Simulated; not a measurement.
# Sc (Fm-3m): notebook

The runs below take Sc through single point, relaxation of cell and atoms, with BLYP, r2SCAN+D3(BJ).

All numbers are computed with an electronic-structure code; they aren't measurements. Logs are shortened: lines on timing, memory, paths and dates and some standing lists are left out, and cuts for length are marked.

### 1 Starting point

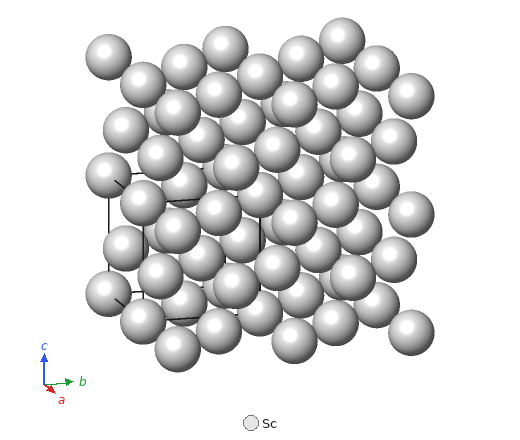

The structure, seen slightly off an axis (scandium white).

This isn't the form of Sc at room conditions, which is hcp.

### 2 Single point, BLYP (volume scaled by 0.8)

The input, input.yaml:

```yaml
crystal:
  lattice:
    - [0.0, 2.0979981528, 2.0979981528]
    - [2.0979981528, 0.0, 2.0979981528]
    - [2.0979981528, 2.0979981528, 0.0]
  atoms:
    - { symbol: Sc, position: [0.0, 0.0, 0.0] }
hamiltonian:
  xc: blyp
  pseudopotentials: { kind: nc, source: spms }
kpoints:
  mp_grid: { grid: [10, 10, 10] }
scf:
  occupations: { method: tetrahedron_uncorrected }
output:
  forces: true
  stress: true
  eigenvalues: true
  write_density: true
  write_potential: true
  elf: true
  volumetric_format: npy
```

Potentials or basis: SPMS NC.

On the command line:

```console
dft run input.yaml --threads 1 --pin off --max-ram 2560MiB --backend cpu --events-out ev --progress --plain --runs-dir out
```

What it wrote:

```text
Warning: RAYON_NUM_THREADS=1 ignored (pool sized by the plan → 1); use --threads N
Engine: dft, aarch64-unknown-linux-gnu
Pseudopotentials: kind: nc
Pseudopotential: Sc, nc, valence charge 11, recommended cutoff 544.22772491976 eV (normal), Sc.nc.paw
Functional definition: BLYP
  parameter beta = 0.0042
  parameter a = 0.04918
  parameter b = 0.132
  parameter c = 0.2533
  parameter d = 0.349
  exchange = b88_x(beta = beta)
  correlation = lyp_c(a = a, b = b, c = c, d = d)
Crystal: 1 atoms, lattice volume = 18.469 Å³
Basis set: ecut = 544.22772491976 eV, 531 PW (Γ), exchange–correlation on 48×48×48 points (8 copies of the dense FFT grid, shifted against one another)
Bands: 10, of which v1, the nominal top of the filled ones, is band 6 counted from 1 (5 counted from 0)
Symmetry: 48 space group operations
Space group: Fm-3m (ITA 225), of the structure as read, at distance tolerance 2.6e-5 Å
k-points: 47 of 1000
Non-local potential: Sc, projectors of the file, l = 0: 2, l = 1: 2, l = 2: 2
Initial density: superposition of atomic densities (chi_scale 0.1, normalization cell)
Initial wavefunctions: pseudopotential atomic-orbital guess
Functional: x = b88, c = lyp
SCF iter   1: F=—  HF=-1310.051895 eV  |F-HF|=—  |Δ(HF+E_count)|=         —  Δρ=1.57e-2  dr2=3.95e-2  ethr=3.10e-3  ⟨swp⟩=6.0  Hψ=2881  notcnv=0
preconditioner: auto → none  [metal: no gap  n_scr=0 (ndim 8)  ℏωp=15.0 eV  f_vac=0.000]
SCF iter   2: F=—  HF=-1310.041167 eV  |F-HF|=—  |Δ(HF+E_count)|=   1.07e-2  Δρ=3.96e-3  dr2=1.44e-3  ethr=3.59e-4  ⟨swp⟩=4.0  Hψ=1438  notcnv=0  defer=13
SCF iter   3: F=—  HF=-1310.042938 eV  |F-HF|=—  |Δ(HF+E_count)|=   1.77e-3  Δρ=1.77e-3  dr2=2.38e-4  ethr=1.31e-5  ⟨swp⟩=3.8  Hψ=959  notcnv=0  defer=13
SCF iter   4: F=—  HF=-1310.043502 eV  |F-HF|=—  |Δ(HF+E_count)|=   5.64e-4  Δρ=7.68e-5  dr2=4.44e-7  ethr=2.17e-6  ⟨swp⟩=3.8  Hψ=963  notcnv=0  defer=13
SCF iter   5: F=—  HF=-1310.043510 eV  |F-HF|=—  |Δ(HF+E_count)|=   7.84e-6  Δρ=1.03e-5  dr2=1.48e-8  ethr=9.09e-10  ⟨swp⟩=12.9  Hψ=3108  notcnv=0
SCF iter   6: F=-1310.043510 eV  HF=-1310.043510 eV  |F-HF|=8.71e-11  |Δ(HF+E_count)|=   1.76e-8  Δρ=2.39e-6  dr2=4.98e-10  ethr=1.35e-10  ⟨swp⟩=6.9  Hψ=3243  notcnv=0
SCF 1 converged in 6 iterations: F = -1310.043510 eV  dr2 = 4.98e-10
SCF converged after 6 iterations
Free energy (F): -1310.043510 eV
Harris-Foulkes:  -1310.043510 eV  (|F-HF|=8.71e-11)
Internal energy: -1310.043510 eV  (E = F + TS)
E sigma→0 (E₀):  -1310.043510 eV
Fermi energy:    13.542060 eV
--- Per-component energies (eV) ---
  E_band       = -116.786036
  E_kinetic    = 463.601287
  E_local      = -939.787987  (includes V_loc(G=0)·N_el)
  E_nonlocal   = 94.251434
  E_hartree    = 243.647348
  E_xc         = -219.840191
  E_vxc        = -222.145965  (∫ρ·V_xc dr)
  E_ewald      = -951.915400
  E_smearing   = -0.000000  (= −TS)
  E_closure    = 0.000000  (closes the sum)
  Σ components = -1310.043510   (vs F -1310.043510, Δ=0.00e0)
--- Forces (eV/Å), atoms counted from 1 ---
  atom   1  Sc    -0.00000000    -0.00000000    -0.00000000
  max |Σ_I F_I| component: 2.71e-31 eV/Å
--- Stress (GPa, compression-positive) ---
       24.353431       0.000000       0.000000
        0.000000      24.353431       0.000000
       -0.000000      -0.000000      24.353431
  P = ⅓ Tr σ = 24.3534 GPa (243.534 kbar)
--- Band table (eV; the first three rows and the last of 47) ---
  k-point 0: bands = ["-35.3427", "-13.4074", "-13.4074", "-13.4074", "8.1238", "15.4211", "15.4211", "15.4211", "17.3913", "17.3913"]
  k-point 1: bands = ["-35.3245", "-13.5086", "-13.4193", "-13.4193", "8.4545", "15.1708", "15.5467", "15.5467", "17.2972", "17.2972"]
  k-point 2: bands = ["-35.2766", "-13.7677", "-13.4504", "-13.4504", "9.3514", "14.6384", "15.7279", "15.7279", "17.2680", "17.2680"]
  k-point 46: bands = ["-35.0856", "-14.1403", "-13.9595", "-13.7693", "12.3702", "13.3865", "14.5427", "16.9896", "19.0383", "22.0942"]
```

Wall time 0.92 s (1 thread of Arm Neoverse V1, shared host); peak memory 0.23 GiB.

What came out:

| Property | Result |
| --- | --- |
| Free energy | -1310.0435 eV |
| Pressure | 24.4 GPa |
| Band gap on the k mesh | none (metal or under the smearing width) |

Levels at points of the mesh, in eV from the Fermi level:
```
             k point  band 1  band 2  band 3  band 4  band 5  band 6  band 7  band 8  band 9  band 10
  (0.00, 0.00, 0.00)  -48.88  -26.95  -26.95  -26.95   -5.42    1.88    1.88    1.88    3.85     3.85
 (0.00, 0.00, -0.50)  -48.69  -27.95  -27.07  -27.07   -2.06    1.27    1.71    1.71    5.15     5.15
(0.00, -0.50, -0.50)  -48.63  -27.88  -27.29  -27.29   -2.19   -1.15    3.50    5.15    5.49     5.49
```

Axes a, b and c in the maps are those of the conventional cell.

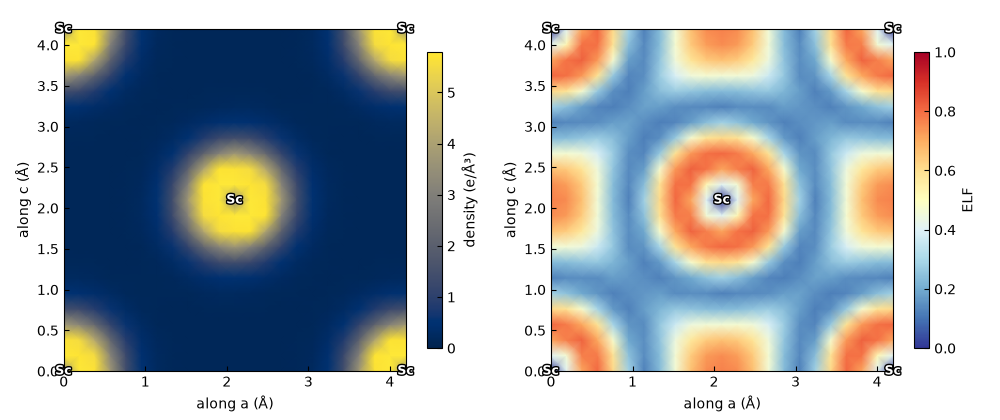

Density (left) and ELF (right) in the ac plane at y = 0.000 (fractional), which holds Sc. Only atoms in the plane are labelled. Both are smooth PAW fields of the valence electrons: close to the nuclei they are not physical.

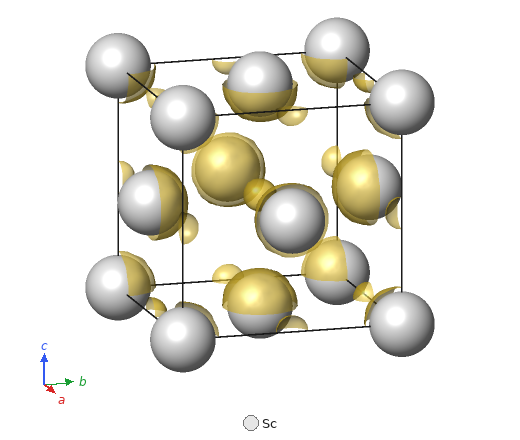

Surface of ELF = 0.71, just under the lower of the main maxima, in one cell; it is cut at the cell's faces.

Maxima of ELF: 0.77 between the atoms, 2.1 Å from Sc.

Caveat: the potentials were made for another functional, which shifts forces and pressure.

### 3 Relaxation of cell and atoms, r2SCAN+D3(BJ), collinear spin, random start

The input, input.yaml:

```yaml
crystal:
  lattice:
    - [0.0, 2.26, 2.26]
    - [2.26, 0.0, 2.26]
    - [2.26, 2.26, 0.0]
  atoms:
    - { symbol: Sc, position: [0.0, 0.0, 0.0], spin: 0.6 }
hamiltonian:
  xc: r2scan
  pseudopotentials: { kind: nc, accuracy: standard }
  dispersion: d3bj
magnetization:
  spin_polarized: true
kpoints:
  mp_grid: { grid: [10, 10, 10] }
scf:
  occupations: { method: fermi_dirac, width: 0.01 }
  mixing: { algorithm: anderson, beta: 0.2 }
  eigensolver: { kind: davidson }
output:
  forces: true
  stress: true
relax:
  f_tol: 0.01
  max_steps: 40
  cell: { stress_tol: 0.05 }
```

Potentials or basis: PseudoDojo standard (PBE files).

On the command line:

```console
dft run input.yaml --threads 1 --pin off --max-ram 2560MiB --backend cpu --events-out ev --progress --plain --runs-dir out
```

It took 55 s on 1 thread of Arm Neoverse V1, shared host; peak memory 0.47 GiB.

Results (log left out):

- Free energy: -1325.3023 eV
- Relaxed volume: 24.72 Å³/atom
- Relaxed cell: a = 3.270 Å, b = 3.270 Å, c = 3.270 Å, α = 60.00°, β = 60.00°, γ = 60.00°
- Space group after relaxing: Fm-3m (No. 225)
- Energy gained by relaxing: 20.8 meV/atom
- Ionic steps: 4
- Pressure after relaxing: 0.0 GPa
- Net moment: 0.32 μB per cell
- Absolute moment: 0.32 μB per cell
- Site moments: Sc +0.21 μB

The path:
```csv
step,energy change (eV),largest force (eV/Å),volume (Å³)
1,0.0000,0.0000,23.09
2,-0.0187,0.0000,25.15
3,-0.0202,0.0000,24.72
4,-0.0208,0.0000,24.72
```

Final structure:
```cif
data_structure
_symmetry_space_group_name_H-M 'P 1'
_symmetry_Int_Tables_number 1
_cell_length_a 3.2699
_cell_length_b 3.2699
_cell_length_c 3.2699
_cell_angle_alpha 60.000
_cell_angle_beta 60.000
_cell_angle_gamma 60.000
_cell_volume 24.72
loop_
_atom_site_label
_atom_site_type_symbol
_atom_site_fract_x
_atom_site_fract_y
_atom_site_fract_z
_atom_site_occupancy
Sc1 Sc 0.00000 0.00000 0.00000 1
```

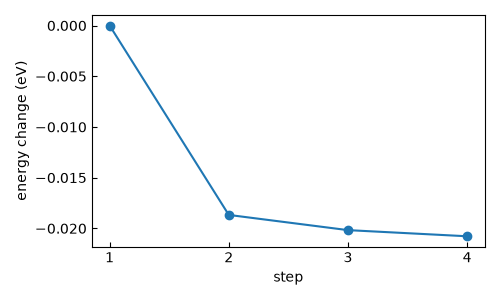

Energy along the run.

Caveat: the meta-GGA runs on potentials made for a GGA; the magnetic or orbital state may not be the lowest; the plane-wave basis is chosen anew once the cell has moved, so the energies of steps on either side of that aren't comparable; the potentials were made for another functional, which shifts forces and pressure; the dispersion damping was fitted for another functional or another form of the correction.

### 4 The reference run

An earlier run on the cell as given: functional PBE; potentials or basis built-in PAW; cutoff 420 eV (not typed: the program's choice for these potentials); k mesh 10 × 10 × 10; occupations fermi-dirac, width 0.05 eV; no spin polarisation.

- Pressure: 3.8 GPa
- Band gap on the k mesh: none (metal or under the smearing width)

### 5 Summary

```tsv
task	level	potentials or basis	spin	cell	cutoff (eV)	smearing	other keys	gap on the mesh (eV)	pressure (GPa)
single point	BLYP	SPMS NC	off	volume scaled by 0.8	544	tetrahedron uncorrected	scf.occupations.width = left out; …	none	24.4
relaxation of cell and atoms	r2SCAN+D3(BJ)	PseudoDojo standard (PBE files)	collinear, random start	relaxed	1061	fermi-dirac 0.01 eV	scf.mixing.algorithm = anderson; scf.mixing.beta = 0.2; …	-	0.0
single point	PBE	built-in PAW	off	as given	420	fermi-dirac 0.05 eV	-	none	3.8
```

Alike in all rows: k mesh 10 × 10 × 10.

Caveats: the potentials were made for another functional, which shifts forces and pressure (some runs); the meta-GGA runs on potentials made for a GGA (some runs); the magnetic or orbital state may not be the lowest (some runs); the plane-wave basis is chosen anew once the cell has moved, so the energies of steps on either side of that aren't comparable (some runs); the dispersion damping was fitted for another functional or another form of the correction (some runs).

Absolute energies hang on the potentials; compare differences alone.
